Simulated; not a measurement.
A series of calculations on TiB

## 1. Vibrations

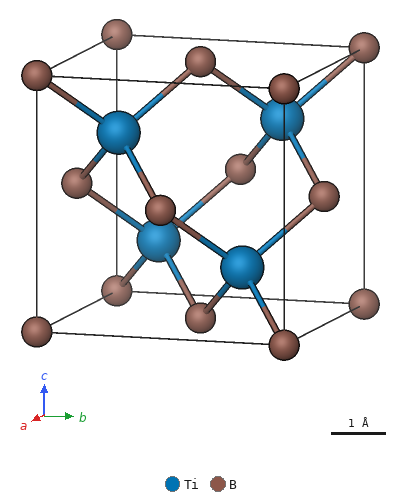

Phonons of a crystal of TiB at 0.98 times its rest volume, space group F-43m (No. 216), at the zone centre. Style: ball-and-stick. Shown: the conventional cell (4 times the calculation's cell), slightly off an axis. Lengths and directions refer to the drawn axes.

Theory: DFT PBEsol, scalar-relativistic, plane waves, PAW. (plane-wave cutoff 420 eV; k-point mesh 14 × 14 × 14; occupations fermi dirac; smearing width 0.15 eV; no spin polarisation)

The frequencies depend somewhat on the k-mesh and the smearing.

Question: Which optical modes does it have, at what frequencies, and is it stable there?

Answer: The calculation's cell holds 2 atoms, so there are 3 optical modes, in 1 level. The optical modes span T₂. No level is unstable.

```json
{"level": "1", "symmetry": "T₂", "frequency (cm⁻¹)": "545", "activity": "infrared- and Raman-active"}
```

The crystal is a metal, so free carriers screen the infrared response.

The modes drawn as arrows (one member of each degenerate set):

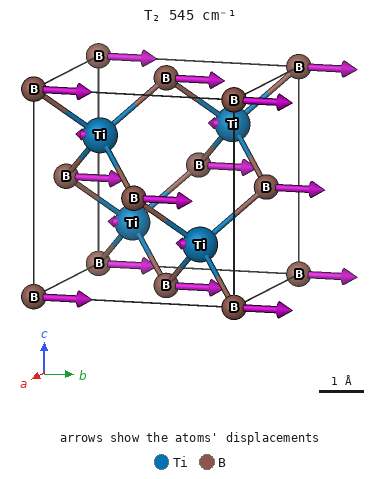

## 2. One mode

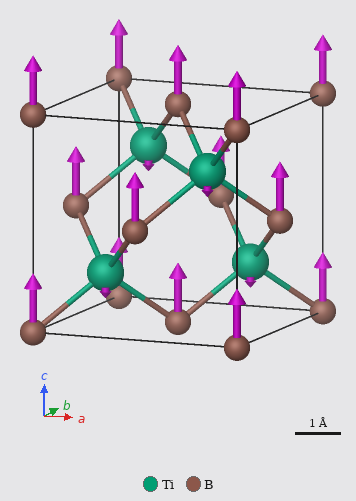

One vibrational mode of a crystal of TiB at 1.02 times its rest volume at the zone centre. The purple arrows give the relative displacements of the atoms. The picture is a ball-and-stick view of the conventional cell (4 times the calculation's cell), seen slightly off an axis. Lengths and directions refer to the drawn axes.

Computed with DFT PBEsol, scalar-relativistic, plane waves, PAW. Settings: plane-wave cutoff 420 eV; k-point mesh 14 × 14 × 14; occupations fermi dirac; smearing width 0.15 eV; no spin polarisation.

The frequencies depend somewhat on the k-mesh and the smearing.

> Describe the mode and give its frequency.

This is the T₂ mode (triply degenerate; one member of the set is drawn) at 519 cm⁻¹, the only optical level, infrared- and Raman-active by symmetry. The B sublattice moves against the Ti sublattice, along c; the kinetic energy is shared as B 82 %, Ti 18 %. The crystal is a metal, so free carriers screen the infrared response.

## 3. Softest mode

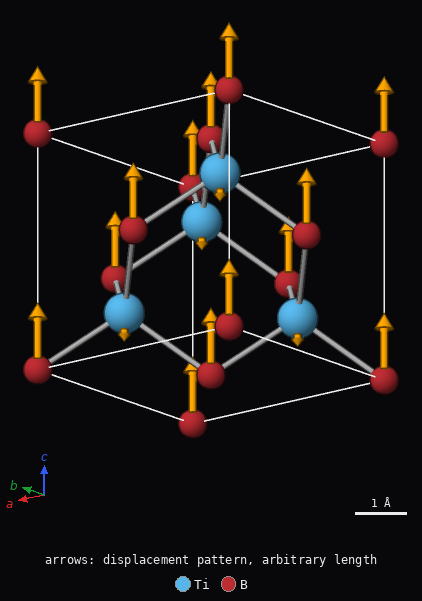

The lowest optical mode of crystalline TiB, space group F-43m (No. 216), at the zone centre. Displacements are drawn as orange arrows; their common scale and sign are arbitrary. A ball-and-stick model of the conventional cell (4 times the calculation's cell), seen from a free direction. Lengths and directions refer to the drawn axes.

The calculation used an electronic-structure code, DFT PBEsol, scalar-relativistic, plane waves, PAW.

Input
```yaml
crystal:
  lattice:
    - [0.0, 2.4568284199, 2.4568284199]
    - [2.4568284199, 0.0, 2.4568284199]
    - [2.4568284199, 2.4568284199, 0.0]
  atoms:
    - { symbol: Ti, position: [0.75, 0.75, 0.75] }
    - { symbol: B, position: [0.0, 0.0, 0.0] }
basis:
  ecutwfc: 420
kpoints:
  mp_grid: { grid: [14, 14, 14] }
hamiltonian:
  xc: pbesol
scf:
  occupations: { method: fermi_dirac, width: 0.15 }
output:
  eigenvalues: true
phonons:
  method: dfpt
  eigenvectors: true
```

Launched with:
```bash
dft run input.yaml --threads 1 --pin off --max-ram 3072MiB --backend cpu --events-out ev --progress --plain --runs-dir out
```

The frequencies depend somewhat on the k-mesh and the smearing.

Is this crystal at a minimum with respect to the drawn distortion?

Answer. Yes: this softest mode has a real frequency, and so have all others here. That speaks for this wave vector alone: the rest of the zone wasn't checked in this run. This is the T₂ mode (triply degenerate; one member of the set is drawn) at 532 cm⁻¹, the only optical level, infrared- and Raman-active by symmetry. The B sublattice moves against the Ti sublattice, along c; the kinetic energy is shared as B 82 %, Ti 18 %. The crystal is a metal, so free carriers screen the infrared response.

## 4. Softest mode

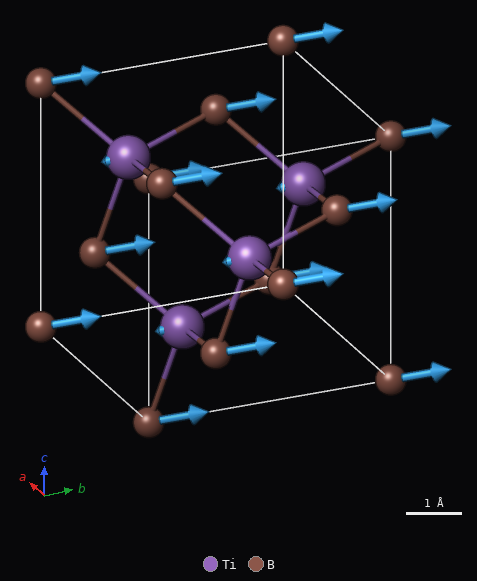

The lowest optical mode of crystalline TiB relaxed at 5 GPa, space group F-43m (No. 216), at the zone centre. The blue arrows are the displacements of the atoms (eigenvector over the root of the mass), of arbitrary overall length and sign. Style: ball-and-stick. Shown: the conventional cell (4 times the calculation's cell), from a free direction. Lengths and directions refer to the drawn axes.

The calculation used DFT PBEsol, scalar-relativistic, plane waves, PAW.

Input file:
```yaml
crystal:
  lattice:
    - [0.0, 2.4215789374, 2.4215789374]
    - [2.4215789374, 0.0, 2.4215789374]
    - [2.4215789374, 2.4215789374, 0.0]
  atoms:
    - { symbol: Ti, position: [0.75, 0.75, 0.75] }
    - { symbol: B, position: [0.0, 0.0, 0.0] }
basis:
  ecutwfc: 420
kpoints:
  mp_grid: { grid: [16, 16, 16] }
hamiltonian:
  xc: pbesol
scf:
  occupations: { method: fermi_dirac, width: 0.15 }
output:
  eigenvalues: true
phonons:
  method: dfpt
  eigenvectors: true
```

Command:
```bash
dft run input.yaml --threads 1 --pin off --max-ram 3072MiB --backend cpu --events-out ev --progress --plain --runs-dir out
```

The frequencies depend somewhat on the k-mesh and the smearing.

Is the structure stable against all modes at this point?

Yes: this softest mode has a real frequency, and so have all others here. That speaks for this wave vector alone: the rest of the zone wasn't checked in this run. This is the T₂ mode (triply degenerate; one member of the set is drawn) at 560 cm⁻¹, the only optical level, infrared- and Raman-active by symmetry. The B sublattice moves against the Ti sublattice, along b; the kinetic energy is shared as B 82 %, Ti 18 %. The crystal is a metal, so free carriers screen the infrared response.

Cost: 4 timed runs behind this (PBEsol phonon) took 19 to 33 s of wall time each, on one thread of Arm Neoverse V2. The hosts were shared, so the times are rough. The program was a development build.
